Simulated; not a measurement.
# Geometry relaxation, with input and output: Ti$_{12}$HO$_{24}$ (part 1 of 5)

- system: Ti$_{12}$HO$_{24}$ (slab, 37 atoms in the cell)
- method: DFT PBE+D3(BJ), scalar-relativistic, plane waves, PAW, spin-polarised

The structure derives from an entry of the Crystallography Open Database. The input holds or restrains some coordinates. Figures and captions count atoms from 1; the log counts them from 0 in places.

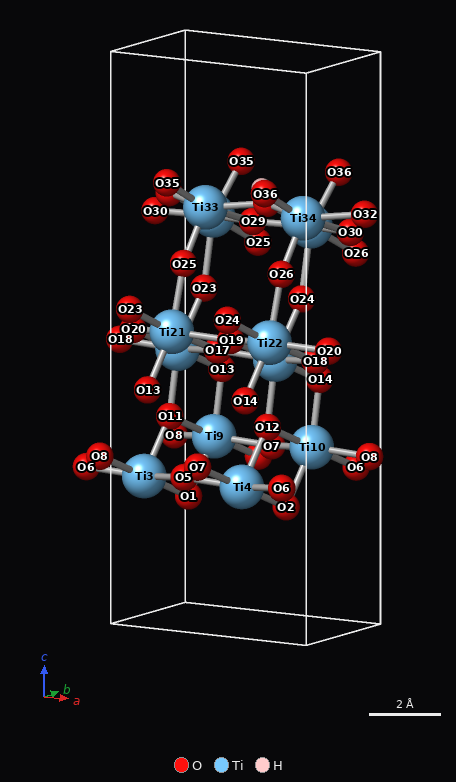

The starting structure (ball-and-stick view of the cell of the calculation, with the vacuum cut short, seen slightly off an axis; bonded neighbours outside the cell are drawn too; atoms are numbered from 1 in the order of the input). An atom can appear more than once, as a periodic image.

## Input file
```yaml
crystal:
  lattice:
    - [7.5747340274, 0.0, 0.0]
    - [-1.8936835069, 5.146741462, 0.0]
    - [0.0, 0.0, 28.3895227944]
  atoms:
    - { symbol: O, position: [0.1576537217, 0.6306148869, 0.2994062303] }
    - { symbol: O, position: [0.6576537217, 0.6306148869, 0.2994062303] }
    - { symbol: Ti, position: [0.0676893108, 0.2707572432, 0.3252209285] }
    - { symbol: Ti, position: [0.5676893108, 0.2707572432, 0.3252209285] }
    - { symbol: O, position: [0.2995760494, 0.1983041977, 0.3304184101] }
    - { symbol: O, position: [0.7995760494, 0.1983041977, 0.3304184101] }
    - { symbol: O, position: [0.4777248999, 0.9108995995, 0.3510356266] }
    - { symbol: O, position: [0.9777248999, 0.9108995995, 0.3510356266] }
    - { symbol: Ti, position: [0.2096116385, 0.838446554, 0.3562331083] }
    - { symbol: Ti, position: [0.7096116385, 0.838446554, 0.3562331083] }
    - { symbol: O, position: [0.1196472276, 0.4785889103, 0.3820478065] }
    - { symbol: O, position: [0.6196472276, 0.4785889103, 0.3820478065] }
    - { symbol: O, position: [0.2253430325, 0.9013721301, 0.4234549496] }
    - { symbol: O, position: [0.7253430325, 0.9013721301, 0.4234549496] }
    - { symbol: Ti, position: [0.1353786216, 0.5415144864, 0.4492696477] }
    - { symbol: Ti, position: [0.6353786216, 0.5415144864, 0.4492696477] }
    - { symbol: O, position: [0.3672653602, 0.4690614409, 0.4544671293] }
    - { symbol: O, position: [0.8672653602, 0.4690614409, 0.4544671293] }
    - { symbol: O, position: [0.5452995466, 0.1811982635, 0.4745387213] }
    - { symbol: O, position: [0.0452995466, 0.1811982635, 0.4745387213] }
    - { symbol: Ti, position: [0.274782639, 0.0991307327, 0.4789915981] }
    - { symbol: Ti, position: [0.774782639, 0.0991307327, 0.4789915981] }
    - { symbol: O, position: [0.1892029872, 0.7568137693, 0.5070125769] }
    - { symbol: O, position: [0.6892029872, 0.7568137693, 0.5070125769] }
    - { symbol: O, position: [0.2985431333, 0.1941713121, 0.5462770442] }
    - { symbol: O, position: [0.7985431333, 0.1941713121, 0.5462770442] }
    - { symbol: Ti, position: [0.2071024934, 0.8284135288, 0.5791193246] }
    - { symbol: Ti, position: [0.7071024934, 0.8284135288, 0.5791193246] }
    - { symbol: O, position: [0.4387726007, 0.7550934734, 0.5797015723] }
    - { symbol: O, position: [0.9387726007, 0.7550934734, 0.5797015723] }
    - { symbol: O, position: [0.6184374491, 0.4737528633, 0.6078378406] }
    - { symbol: O, position: [0.1184374491, 0.4737528633, 0.6078378406] }
    - { symbol: Ti, position: [0.3428306049, 0.3713246549, 0.6001053025] }
    - { symbol: Ti, position: [0.8428306049, 0.3713246549, 0.6001053025] }
    - { symbol: O, position: [0.2645213336, 0.0580901062, 0.6299384028] }
    - { symbol: O, position: [0.7645213336, 0.0580901062, 0.6299384028] }
    - { symbol: H, position: [0.4572910907, 0.8291682891, 0.6116217864], spin: 1.0 }
basis:
  ecutwfc: 420
kpoints:
  mp_grid: { grid: [4, 5, 1] }
hamiltonian:
  xc: pbe
  dispersion: d3bj
scf:
  occupations: { method: gaussian, width: 0.05 }
output:
  forces: true
  eigenvalues: true
  populations: true
  write_density: true
  write_potential: true
  elf: true
  volumetric_format: npy
magnetization:
  spin_polarized: true
relax:
  adjacent_minimum: "off"
  f_tol: 0.03
  max_steps: 70
  constraints:
    - { sites: [0, 1, 2, 3, 4, 5, 6, 7, 8, 9, 10, 11, 12, 13, 14, 15, 16, 17] }
efield:
  axis: 3
  dipole_correction: true
```

Machine: 8 threads of Arm Neoverse N1, 98 GiB of memory available, shared host.

Launched with:
```bash
dft run input.yaml --threads 8 --pin off --max-ram 22528MiB --backend cpu --events-out ev --progress --plain --runs-dir out
```

## Log
```
Engine: dft, aarch64-unknown-linux-gnu
Pseudopotentials: kind: paw
Pseudopotential: O, paw, valence charge 6, recommended cutoff 420 eV (normal), O.paw
Pseudopotential: Ti, paw, valence charge 12, recommended cutoff 420 eV (normal), Ti.paw
Pseudopotential: H, paw, valence charge 1, recommended cutoff 420 eV (normal), H.paw
Functional definition: PBE
  parameter kappa = 0.804
  parameter beta = 0.06672455060314922
  exchange = pbe_x(kappa = kappa, mu = beta*pi^2/3)
  correlation = pbe_c(beta = beta)
Crystal: 37 atoms, lattice volume = 1106.771 Å³
Basis set: ecut = 420 eV, 21607 PW (Γ), exchange–correlation on 108×80×384 points (8 copies of the dense FFT grid, shifted against one another)
Bands: 182, of which v1, the nominal top of the filled ones, is band 145 counted from 1 (144 counted from 0)
Symmetry: 1 space group operations
k-points: 11 of 20 (time reversal used)
Non-local potential: O, projectors of the file, l = 0: 2, l = 1: 2, l = 2: 1
Non-local potential: Ti, projectors of the file, l = 0: 3, l = 1: 2, l = 2: 3, l = 3: 1
Non-local potential: H, projectors of the file, l = 0: 2, l = 1: 1
PAW form: soft (Blöchl's): semilocal exchange-correlation on the pseudo side does not see the compensation charge
PAW one-centre angular grid: O, 110 points (default); XC on 64 Gauss nodes
PAW one-centre angular grid: Ti, 590 points (default); XC on 64 Gauss nodes
PAW one-centre angular grid: H, 110 points (default); XC on 64 Gauss nodes
Initial density: superposition of atomic densities (neutral atoms: chi_scale 0, normalization atom)
Starting moments: Σ|m| = 1 μB on 1 of 37 sites
Initial wavefunctions: pseudopotential atomic-orbital guess
Functional: x = pbe(κ = 0.804, μ = 0.2195149727645171), c = pbe(β = 0.06672455060314922)
SCF iter   1: F=—  HF=-43738.700781 eV  |F-HF|=—  |Δ(HF+E_count)|=         —  Δρ=7.01e-2 (↑6.98e-2 ↓7.01e-2)  dr2=2.33e2  dr2_m=3.63e-1  M=0.055 μB ∫|m|=0.229 μB  β_m=0.30  ethr=3.10e-3  p=0.000 e·Å  D=8.07e-7 V/Å  ΔV_dip=-0.00 eV  dr2_dipole=5.22e-1  V_vac-E_F(+/−)=5.83/5.83 eV  ⟨swp⟩=6.5  Hψ=15997  notcnv=0
efield: sawtooth ramp at fractional position 0.9147 (placed from the atoms, in the widest stretch of the axis that holds none; the zero of the levels goes with the place), width 0.1000; the density the first Hamiltonian is built on has a dipole p = 0.000 e·Å; the dipole correction subtracts the counter field D = 8.07e-7 V/Å, which shifts the + side's vacuum level by -0.00 eV against the − side's; the planar-averaged density in the ramp window peaks in size at 4.1e-6 e/Å³
preconditioner: auto → LDOS  [metal: Δε(μ)=0.023 eV  Ē_g=12.810 eV  σ=0.050 eV  W_gap=0.25  n_scr=190 (ndim 8)  ℏωp=15.4 eV  f_vac=0.582  D(μ)=6.45/eV (n_scr^D=18)]
spin=Collinear: LDOS preconditioning applied to the charge; magnetization (m = ρ↑ − ρ↓) channel mixes plain (no charge-response kernel on spin).
SCF iter   2: F=—  HF=-43683.100381 eV  |F-HF|=—  |Δ(HF+E_count)|=    5.56e1  Δρ=1.81e-2 (↑1.77e-2 ↓1.81e-2)  dr2=1.30e1  dr2_m=1.86e-1  M=0.050 μB ∫|m|=0.202 μB  β_m=0.30  ethr=3.10e-3  p=0.096 e·Å  D=1.57e-2 V/Å  ΔV_dip=-0.45 eV  dr2_dipole=8.83e-1  V_vac-E_F(+/−)=5.68/6.12 eV  ⟨swp⟩=4.0  Hψ=9984  notcnv=0  defer=618  κ⁻¹=1.0e0(r=1)
SCF iter   3: F=—  HF=-43681.788885 eV  |F-HF|=—  |Δ(HF+E_count)|=    1.31e0  Δρ=1.21e-2 (↑1.17e-2 ↓1.21e-2)  dr2=4.49e0  dr2_m=9.88e-2  M=0.086 μB ∫|m|=0.211 μB  β_m=0.30  ethr=3.10e-3  p=0.115 e·Å  D=1.89e-2 V/Å  ΔV_dip=-0.54 eV  dr2_dipole=4.93e-1  V_vac-E_F(+/−)=4.89/5.43 eV  ⟨swp⟩=2.0  Hψ=6680  notcnv=0  defer=620  κ⁻¹=2.2e-2(r=2)
SCF iter   4: F=—  HF=-43681.584297 eV  |F-HF|=—  |Δ(HF+E_count)|=   2.05e-1  Δρ=7.19e-3 (↑6.77e-3 ↓7.19e-3)  dr2=1.62e0  dr2_m=5.42e-2  M=0.123 μB ∫|m|=0.231 μB  β_m=0.30  ethr=1.55e-3  p=0.148 e·Å  D=2.42e-2 V/Å  ΔV_dip=-0.69 eV  dr2_dipole=1.37e-1  V_vac-E_F(+/−)=4.46/5.14 eV  ⟨swp⟩=3.5  Hψ=5887  notcnv=0  defer=625  κ⁻¹=8.5e-3(r=3)
SCF iter   5: F=—  HF=-43681.623006 eV  |F-HF|=—  |Δ(HF+E_count)|=   3.87e-2  Δρ=2.78e-3 (↑2.36e-3 ↓2.78e-3)  dr2=2.14e-1  dr2_m=3.09e-2  M=0.166 μB ∫|m|=0.247 μB  β_m=0.30  ethr=5.61e-4  p=0.135 e·Å  D=2.20e-2 V/Å  ΔV_dip=-0.63 eV  dr2_dipole=3.55e-2  V_vac-E_F(+/−)=4.02/4.64 eV  ⟨swp⟩=6.1  Hψ=6637  notcnv=0  defer=633  κ⁻¹=1.1e-3(r=4)
SCF iter   6: F=—  HF=-43681.670255 eV  |F-HF|=—  |Δ(HF+E_count)|=   4.72e-2  Δρ=1.77e-3 (↑1.64e-3 ↓1.77e-3)  dr2=6.58e-2  dr2_m=1.94e-2  M=0.218 μB ∫|m|=0.285 μB  β_m=1.20  ethr=7.41e-5  p=0.146 e·Å  D=2.39e-2 V/Å  ΔV_dip=-0.68 eV  dr2_dipole=7.19e-3  V_vac-E_F(+/−)=3.96/4.64 eV  ⟨swp⟩=2.9  Hψ=6360  notcnv=0  defer=630
Mixer restart at iter 6: flushing history
spin-set hold released at iteration 6 (site moments contracting): the magnetisation degrees of freedom join the quasi-Newton model from the next iteration; the mixer history was flushed
SCF iter   7: F=—  HF=-43681.700962 eV  |F-HF|=—  |Δ(HF+E_count)|=   3.07e-2  Δρ=9.84e-4 (↑8.31e-4 ↓9.84e-4)  dr2=2.63e-2  dr2_m=4.57e-3  M=0.370 μB ∫|m|=0.417 μB  β_m=0.35  ethr=2.28e-5  p=0.140 e·Å  D=2.28e-2 V/Å  ΔV_dip=-0.65 eV  dr2_dipole=5.44e-3  V_vac-E_F(+/−)=4.00/4.64 eV  ⟨swp⟩=4.3  Hψ=6700  notcnv=0  defer=638
density mixer auto → msr1: a metal under ldos (density of states about μ 0.72 of a free-electron gas's, 190 screened modes)
SCF iter   8: F=—  HF=-43681.709281 eV  |F-HF|=—  |Δ(HF+E_count)|=   8.32e-3  Δρ=9.43e-4 (↑8.61e-4 ↓9.43e-4)  dr2=1.32e-2  dr2_m=6.00e-3  M=0.448 μB ∫|m|=0.515 μB  β_m=0.49  ethr=9.11e-6  p=0.148 e·Å  D=2.42e-2 V/Å  ΔV_dip=-0.69 eV  dr2_dipole=3.50e-4  V_vac-E_F(+/−)=4.02/4.70 eV  ⟨swp⟩=2.9  Hψ=5602  notcnv=0  defer=639
SCF iter   9: F=—  HF=-43681.721839 eV  |F-HF|=—  |Δ(HF+E_count)|=   1.26e-2  Δρ=9.14e-4 (↑9.14e-4 ↓8.84e-4)  dr2=2.25e-2  dr2_m=4.67e-3  M=0.515 μB ∫|m|=0.643 μB  β_m=0.53  ethr=4.56e-6  p=0.135 e·Å  D=2.21e-2 V/Å  ΔV_dip=-0.63 eV  dr2_dipole=1.25e-3  V_vac-E_F(+/−)=4.02/4.65 eV  ⟨swp⟩=2.9  Hψ=6844  notcnv=0  defer=643
SCF iter  10: F=—  HF=-43681.728350 eV  |F-HF|=—  |Δ(HF+E_count)|=   6.51e-3  Δρ=6.18e-4 (↑6.18e-4 ↓5.38e-4)  dr2=1.24e-2  dr2_m=1.16e-3  M=0.538 μB ∫|m|=0.742 μB  β_m=0.47  ethr=4.56e-6  p=0.145 e·Å  D=2.38e-2 V/Å  ΔV_dip=-0.67 eV  dr2_dipole=4.81e-4  V_vac-E_F(+/−)=4.01/4.68 eV  ⟨swp⟩=2.3  Hψ=6954  notcnv=0  defer=649
SCF iter  11: F=—  HF=-43681.727930 eV  |F-HF|=—  |Δ(HF+E_count)|=   4.20e-4  Δρ=2.68e-4 (↑2.47e-4 ↓2.68e-4)  dr2=2.13e-3  dr2_m=3.45e-4  M=0.549 μB ∫|m|=0.794 μB  β_m=0.48  ethr=4.27e-6  p=0.147 e·Å  D=2.40e-2 V/Å  ΔV_dip=-0.68 eV  dr2_dipole=1.72e-4  V_vac-E_F(+/−)=4.00/4.68 eV  ⟨swp⟩=2.0  Hψ=5747  notcnv=0  defer=645
SCF iter  12: F=—  HF=-43681.727934 eV  |F-HF|=—  |Δ(HF+E_count)|=   4.62e-6  Δρ=1.58e-4 (↑1.58e-4 ↓1.26e-4)  dr2=6.59e-4  dr2_m=1.25e-4  M=0.554 μB ∫|m|=0.827 μB  β_m=0.62  ethr=7.38e-7  p=0.147 e·Å  D=2.40e-2 V/Å  ΔV_dip=-0.68 eV  dr2_dipole=8.48e-5  V_vac-E_F(+/−)=4.00/4.68 eV  ⟨swp⟩=2.1  Hψ=6369  notcnv=0  defer=645
SCF iter  13: F=—  HF=-43681.728157 eV  |F-HF|=—  |Δ(HF+E_count)|=   2.22e-4  Δρ=1.56e-4 (↑1.56e-4 ↓1.32e-4)  dr2=9.43e-4  dr2_m=3.81e-5  M=0.549 μB ∫|m|=0.833 μB  β_m=0.48  ethr=2.28e-7  p=0.147 e·Å  D=2.41e-2 V/Å  ΔV_dip=-0.68 eV  dr2_dipole=5.19e-5  V_vac-E_F(+/−)=4.00/4.68 eV  ⟨swp⟩=2.1  Hψ=5759  notcnv=0  defer=646
SCF iter  14: F=—  HF=-43681.728044 eV  |F-HF|=—  |Δ(HF+E_count)|=   1.13e-4  Δρ=4.78e-5 (↑4.51e-5 ↓4.78e-5)  dr2=3.98e-5  dr2_m=1.43e-5  M=0.545 μB ∫|m|=0.834 μB  β_m=0.47  ethr=2.28e-7  p=0.149 e·Å  D=2.43e-2 V/Å  ΔV_dip=-0.69 eV  dr2_dipole=2.29e-6  V_vac-E_F(+/−)=4.00/4.68 eV  ⟨swp⟩=2.0  Hψ=5526  notcnv=0  defer=646
SCF iter  15: F=—  HF=-43681.728064 eV  |F-HF|=—  |Δ(HF+E_count)|=   1.99e-5  Δρ=2.46e-5 (↑2.46e-5 ↓2.42e-5)  dr2=7.69e-6  dr2_m=4.38e-6  M=0.545 μB ∫|m|=0.843 μB  β_m=0.60  ethr=7.79e-9  p=0.149 e·Å  D=2.43e-2 V/Å  ΔV_dip=-0.69 eV  dr2_dipole=3.40e-8  V_vac-E_F(+/−)=4.00/4.69 eV  ⟨swp⟩=22.3  Hψ=45238  notcnv=0
SCF iter  16: F=—  HF=-43681.728080 eV  |F-HF|=—  |Δ(HF+E_count)|=   1.66e-5  Δρ=2.07e-5 (↑2.00e-5 ↓2.07e-5)  dr2=1.21e-5  dr2_m=1.78e-6  M=0.545 μB ∫|m|=0.848 μB  β_m=0.57  ethr=2.66e-9  p=0.149 e·Å  D=2.43e-2 V/Å  ΔV_dip=-0.69 eV  dr2_dipole=9.05e-11  V_vac-E_F(+/−)=4.00/4.69 eV  ⟨swp⟩=12.8  Hψ=34844  notcnv=0
SCF iter  17: F=—  HF=-43681.728083 eV  |F-HF|=—  |Δ(HF+E_count)|=   2.78e-6  Δρ=1.56e-5 (↑1.56e-5 ↓1.48e-5)  dr2=8.64e-6  dr2_m=7.25e-7  M=0.544 μB ∫|m|=0.848 μB  β_m=0.47  ethr=2.66e-9  p=0.149 e·Å  D=2.43e-2 V/Å  ΔV_dip=-0.69 eV  dr2_dipole=7.50e-8  V_vac-E_F(+/−)=4.00/4.69 eV  ⟨swp⟩=12.2  Hψ=34117  notcnv=0
SCF iter  18: F=—  HF=-43681.728083 eV  |F-HF|=—  |Δ(HF+E_count)|=   3.55e-7  Δρ=1.02e-5 (↑1.02e-5 ↓7.04e-6)  dr2=3.05e-6  dr2_m=3.26e-7  M=0.544 μB ∫|m|=0.849 μB  β_m=0.43  ethr=2.66e-9  p=0.149 e·Å  D=2.43e-2 V/Å  ΔV_dip=-0.69 eV  dr2_dipole=2.13e-7  V_vac-E_F(+/−)=4.00/4.69 eV  ⟨swp⟩=12.0  Hψ=31225  notcnv=0
SCF iter  19: F=—  HF=-43681.728083 eV  |F-HF|=—  |Δ(HF+E_count)|=   1.89e-7  Δρ=7.09e-6 (↑7.09e-6 ↓6.68e-6)  dr2=2.30e-6  dr2_m=1.46e-7  M=0.544 μB ∫|m|=0.850 μB  β_m=0.37  ethr=1.06e-9  p=0.149 e·Å  D=2.43e-2 V/Å  ΔV_dip=-0.69 eV  dr2_dipole=1.62e-8  V_vac-E_F(+/−)=4.00/4.69 eV  ⟨swp⟩=11.4  Hψ=26561  notcnv=0
SCF iter  20: F=-43681.728083 eV  HF=-43681.728082 eV  |F-HF|=2.67e-7  |Δ(HF+E_count)|=   9.13e-8  Δρ=3.78e-6 (↑3.78e-6 ↓3.57e-6)  dr2=7.28e-7  dr2_m=5.30e-8  M=0.544 μB ∫|m|=0.850 μB  ethr=7.96e-10  p=0.149 e·Å  D=2.43e-2 V/Å  ΔV_dip=-0.69 eV  dr2_dipole=6.46e-8  V_vac-E_F(+/−)=4.00/4.69 eV  ⟨swp⟩=10.2  Hψ=25430  notcnv=0
SCF 1 converged in 20 iterations: F = -43681.728083 eV  dr2 = 7.28e-7
  greatest PAW one-centre occupation: 0.999 electrons in one spin orbital (limit 2), on the Ti atom at site 21 (counted from 0), in its partial waves of l = 0
relax step   1: F+E_penalty+E_count = -43681.72808273 eV  Δ(F+E_penalty+E_count) = +0.000e0 eV  max|allowed force component| = 4.134e0 eV/Å  Δτ_max = 0.0000 Å  (20 SCF iters, dr2 threshold 2.25e-5 eV, accepted)
Initial density: handed on by an earlier stage of this run
Starting moments: Σ|m| = 1 μB on 1 of 37 sites; this step starts from the density that it was given
Initial wavefunctions: those handed on with the density
iter 1 solved again at ethr=1.32e-4 eV; its pass at ethr=3.10e-3 eV (dr2=3.81e-1 eV) is discarded
```
